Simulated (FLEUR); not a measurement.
**AlAs: 5 runs along one coordinate**

System: AlAs (F-43m, 2 atoms in the cell).
Method: Kohn-Sham DFT of a periodic cell, LDA, all-electron, no spin polarisation (FLEUR MaX-R8.1 (later development tree)).

The 5 runs differ only in the geometry, by an even scaling of the cell at fixed fractional positions. The structure derives from an entry of the Crystallography Open Database.

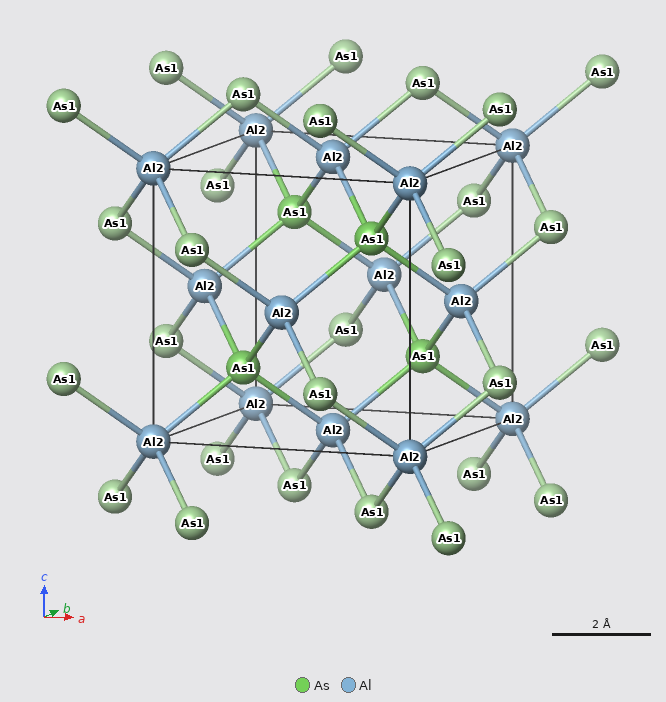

Figure 1. The structure of run 3 (ball-and-stick view of the cell 4 times as large as that of the calculation, set on its symmetry axes, seen slightly off an axis; neighbours outside the cell are drawn fainter; atoms are numbered from 1 in the order of the input). An atom can appear more than once, as a periodic image.

### Input of run 3
```
<?xml version="1.0" encoding="UTF-8" standalone="no"?>
<fleurInput fleurInputVersion="0.39">
   <comment>
      AlAs                                                                                                
   </comment>
   <calculationSetup>
      <cutoffs Kmax="5.03" Gmax="15.6" GmaxXC="15.6" numbands="0"/>
      <scfLoop itmax="60" minDistance="0.00001" maxIterBroyd="15" imix="Anderson" alpha="0.05" precondParam="0.0" spinf="2.0" sdNocoIR="T"/>
      <coreElectrons ctail="T" frcor="F" kcrel="0" coretail_lmax="0"/>
      <xcFunctional name="vwn" relativisticCorrections="F"/>
      <magnetism jspins="1"/>
      <soc l_soc="F" theta="0.0" phi="0.0" spav="F"/>
      <expertModes spex="0" secvar="F"/>
      <geometryOptimization l_f="F" forcealpha="1.0" forcemix="BFGS" epsdisp="0.00001" epsforce="0.00001"/>
      <ldaU l_linMix="F" mixParam="0.05" spinf="1.0"/>
   </calculationSetup>
   <cell>
      <bzIntegration valenceElectrons="32.0" mode="hist" fermiSmearingEnergy="0.00183747">
         <kPointListSelection listName="default-1"/>
         <!-- k-points included here -->
         <xi:include xmlns:xi="http://www.w3.org/2001/XInclude" href="kpts.xml"> </xi:include>
      </bzIntegration>
      <!-- symmetry operations included here -->
      <xi:include xmlns:xi="http://www.w3.org/2001/XInclude" href="sym.xml"> </xi:include>
      <bulkLattice scale="1.0000000000">
         <bravaisMatrix>
            <row-1>    0.0000000000000000     5.3486808230678395     5.3486808230678395</row-1>
            <row-2>    5.3486808230678395     0.0000000000000000     5.3486808230678395</row-2>
            <row-3>    5.3486808230678395     5.3486808230678395     0.0000000000000000</row-3>
         </bravaisMatrix>
      </bulkLattice>
   </cell>
   <atomSpecies>
      <species name="Arsenic (As)" element="As" atomicNumber="33">
         <mtSphere radius="2.21" gridPoints="753" logIncrement="0.016"/>
         <atomicCutoffs lmax="9" lnonsphr="9"/>
         <electronConfig flipSpins="F">
            <coreConfig>(1s1/2) (2s1/2) (2p1/2) (2p3/2) (3s1/2)</coreConfig>
            <valenceConfig>(3p1/2) (3p3/2) (4s1/2) (3d3/2) (3d5/2) (4p1/2) (4p3/2)</valenceConfig>
            <stateOccupation state="(4p1/2)" spinUp="0.500000" spinDown="0.500000"/>
            <stateOccupation state="(4p3/2)" spinUp="1.000000" spinDown="1.000000"/>
         </electronConfig>
         <energyParameters s="4" p="4" d="3" f="4"/>
         <lo type="SCLO" l="1" n="3" eDeriv="0"/>
         <lo type="SCLO" l="1" n="3" eDeriv="1"/>
         <lo type="HELO" l="2" n="4" eDeriv="0"/>
         <lo type="HELO" l="2" n="4" eDeriv="1"/>
         <lo type="SCLO" l="0" n="4" eDeriv="2"/>
         <lo type="SCLO" l="3" n="4" eDeriv="2"/>
      </species>
      <species name="Aluminum (Al)" element="Al" atomicNumber="13">
         <mtSphere radius="1.95" gridPoints="665" logIncrement="0.017"/>
         <atomicCutoffs lmax="8" lnonsphr="8"/>
         <electronConfig flipSpins="F">
            <coreConfig>(1s1/2)</coreConfig>
            <valenceConfig>(2s1/2) (2p1/2) (2p3/2) (3s1/2) (3p1/2) (3p3/2)</valenceConfig>
            <stateOccupation state="(3p1/2)" spinUp="0.166667" spinDown="0.166667"/>
            <stateOccupation state="(3p3/2)" spinUp="0.333333" spinDown="0.333333"/>
         </electronConfig>
         <energyParameters s="3" p="3" d="3" f="4"/>
         <lo type="SCLO" l="0" n="2" eDeriv="0"/>
         <lo type="SCLO" l="1" n="2" eDeriv="0"/>
         <lo type="SCLO" l="2" n="3" eDeriv="2"/>
         <lo type="SCLO" l="3" n="4" eDeriv="2"/>
      </species>
   </atomSpecies>
   <atomGroups>
      <atomGroup species="Arsenic (As)">
         <relPos label="                   1">-1.000/4.000 -1.000/4.000 -1.000/4.000</relPos>
         <force calculate="T" relaxXYZ="TTT"/>
      </atomGroup>
      <atomGroup species="Aluminum (Al)">
         <relPos label="                   2">.0000000000 .0000000000 .0000000000</relPos>
         <force calculate="T" relaxXYZ="TTT"/>
      </atomGroup>
   </atomGroups>
   <output dos="F" band="F" slice="F">
      <checks vchk="F" cdinf="F"/>
      <bandDOS minEnergy="-.5*Htr" maxEnergy="0.5*Htr" sigma="0.015" storeEVData="T"/>
      <vacuumDOS vacdos="F" integ="F" star="F" nstars="0" locx1="0.0" locy1="0.0" locx2="0.0" locy2="0.0" nstm="0" tworkf="0.0"/>
      <unfoldingBand unfoldBand="F" supercellX="1" supercellY="1" supercellZ="1"/>
      <plotting iplot="0" polar="F">
         <plot TwoD="T" vec1="  1.0  0.0  0.0" vec2="  0.0  1.0  0.0" vec3="  0.0  0.0  1.0" zero="  0.0  0.0  0.0" file="plot"/>
      </plotting>
      <chargeDensitySlicing numkpt="0" minEigenval="0.0" maxEigenval="0.0" nnne="0" pallst="F"/>
      <specialOutput eonly="F"/>
      <moessbauerParams electricFieldGradient="T" isomerShift="T" coreHyperfine="T" valenceHyperfine="T"/>
      <magneticCircularDichroism mcd="F" energyLo="-10.0" energyUp="0.0"/>
   </output>
  <!-- We include the file relax.xml here to enable relaxations (see documentation) -->
  <xi:include xmlns:xi="http://www.w3.org/2001/XInclude" href="relax.xml"> <xi:fallback/> </xi:include>
</fleurInput>
```

Command:
```bash
inpgen -f crystal.txt -profile fastHighL; fleur_MPI
```

Lattice vectors (Å) and fractional positions of run 3:
```
   0.000000    2.830400    2.830400
   2.830400    0.000000    2.830400
   2.830400    2.830400    0.000000
As  0.750000  0.750000  0.750000
Al  0.000000  0.000000  0.000000
```

Run 2 has the same physical settings and fractional positions; its lattice vectors (Å) are:
```
   0.000000    2.792147    2.792147
   2.792147    0.000000    2.792147
   2.792147    2.792147    0.000000
```

### Results, with one run withheld

| run | volume per atom (Å³) | free energy per atom, from the lowest run given (meV) | gap on the mesh (eV) |
| --- | --- | --- | --- |
| 1 | 21.314 | 9.04 | 1.25 |
| 2 | 21.768 | ? | ? |
| 3 | 22.675 | 0.00 | 1.35 |
| 4 | 23.582 | 14.64 | 1.41 |
| 5 | 24.035 | 26.93 | 1.40 |

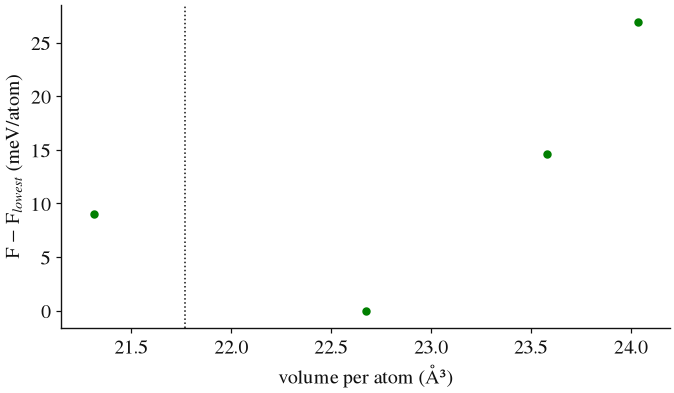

Figure 2. Free energy per atom of the runs given; the dotted line marks run 2.

What should run 2 give?

A quadratic polynomial in V^(−2/3) (the Birch–Murnaghan form), fitted to the 4 runs given, misses them by at most 0.02 meV per atom. With x = V^(−2/3) − 0.12415 Å⁻², it reads F = 1.8048 − 3155.2 x + 7.3715e+05 x² (meV per atom). At run 2 it gives 1.31 meV per atom, and the run itself gives 1.28. The fit has its minimum at 22.282 Å³ per atom, where V d²F/dV² gives 75.1 GPa: the bulk modulus at this level, since symmetry fixes the shape and the positions. The gap on the mesh lies between 1.25 eV (run 1) and 1.41 eV (run 4); run 2 has 1.28 eV. These are gaps of this functional on this mesh, which can miss the band edges; they aren't the measured gap.

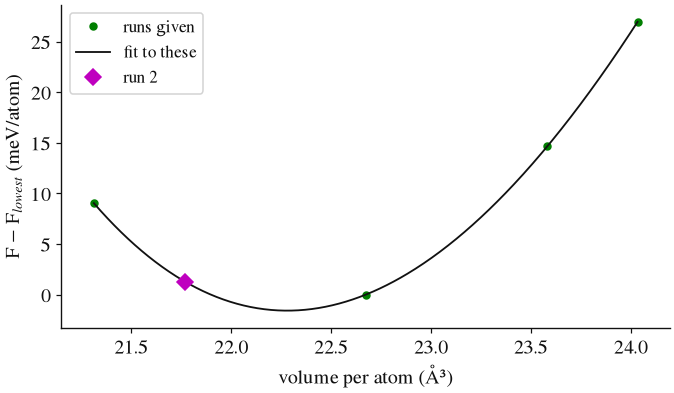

Figure 3. The fit and the withheld run.

### Output (run 2)
```
Welcome to FLEUR        (www.flapw.de)
      MaX-Release 8.1          (www.max-centre.eu)

 ========== k-point set info ==========
 Selected k-point list: default-1
 k-point list type: mesh
 8 x 8 x 8
 Number of k points: 29

 ------------Calculation Setup---------------------------
 Number of MPI-tasks      :            1
 Number of PE/node        :            1
 Number of OMP-threads    :            1
 Most efficient MPI parallelization for:
           1          29
 Additional eigenvalue parallelization possible
 Number of basis functions:          732
 Approximate size of matrices (H+S) per k-point:         0.016 GB
 --------------------------------------------------------

 Iteration:     1   Distance:       7.01420857 me/bohr^3

 Iteration:     2   Distance:       6.57049335 me/bohr^3

 Iteration:     3   Distance:       2.42389759 me/bohr^3

 Iteration:     4   Distance:       1.07776346 me/bohr^3

 Iteration:     5   Distance:       0.94707354 me/bohr^3

 Iteration:     6   Distance:       0.14192438 me/bohr^3

 Iteration:     7   Distance:       0.06911020 me/bohr^3

 Iteration:     8   Distance:       0.02627448 me/bohr^3

 Iteration:     9   Distance:       0.00577398 me/bohr^3

 Iteration:    10   Distance:       0.00545642 me/bohr^3

 Iteration:    11   Distance:       0.00056565 me/bohr^3

 Iteration:    12   Distance:       0.00020691 me/bohr^3

 Iteration:    13   Distance:       0.00004076 me/bohr^3

 Iteration:    14   Distance:       0.00000262 me/bohr^3

 ********************************************************************
 Run finished successfully
 Stop message:
   all done
 ********************************************************************
```

Time and hardware: 5 timed runs behind this (LDA equation of state; inputs of 2 atoms) took 71 to 92 s of wall time each (median 81 s), on one thread of Intel Xeon 6975P-C (Granite Rapids). The hosts were shared, so the times are rough.
